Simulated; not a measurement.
System: PtSe₂, space group P-3m1 (No. 164).

Starting cell:
```
CELL_PARAMETERS angstrom
3.76445 0.00000 0.00000
-1.88222 3.26011 0.00000
0.00000 0.00000 4.86530
ATOMIC_POSITIONS crystal
Pt 0.00000 0.00000 0.00000
Se 0.33333 0.66667 0.26444
Se 0.66667 0.33333 0.73556
```

Method: volume and cell lengths of one structure relaxed by several density functionals; plane waves with PAW datasets, Γ-centred k mesh. All runs: no spin polarisation.

- occupations: Gaussian
- smearing width: 0.1 eV

The space group named is that of the starting cell.

Describe the result: the volume by functional. The cases: PBE+D3(BJ); PBE; LDA.

LDA gives 19.24 Å³/atom, PBE+D3(BJ) 19.80 Å³/atom and PBE 26.39 Å³/atom.

```csv
functional,volume (Å³/atom),gap on the k mesh (eV)
PBE+D3(BJ),19.80,0.00
PBE,26.39,0.84
LDA,19.24,0.00
```

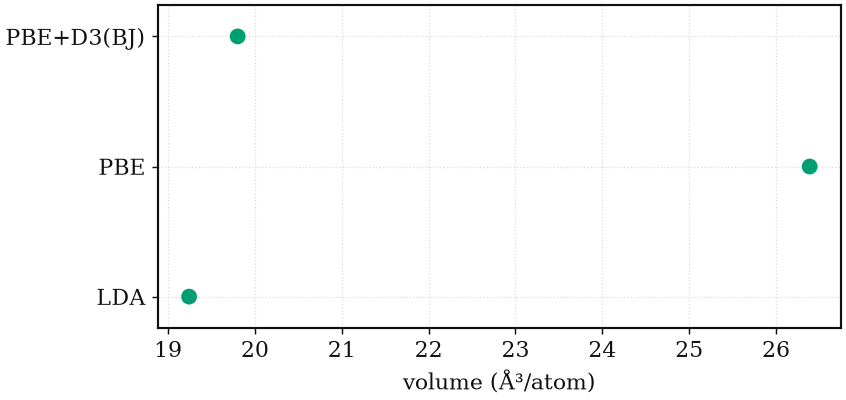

Run times: of two of the runs behind this (inputs of 3 atoms), the shorter took 1.7 min of wall time and the longer 3.1 min, on one thread of AMD EPYC 7R43 (Zen 3) or Intel Xeon at 2.5 GHz (Skylake/Cascade Lake). The hosts were shared, and the program was a development build.
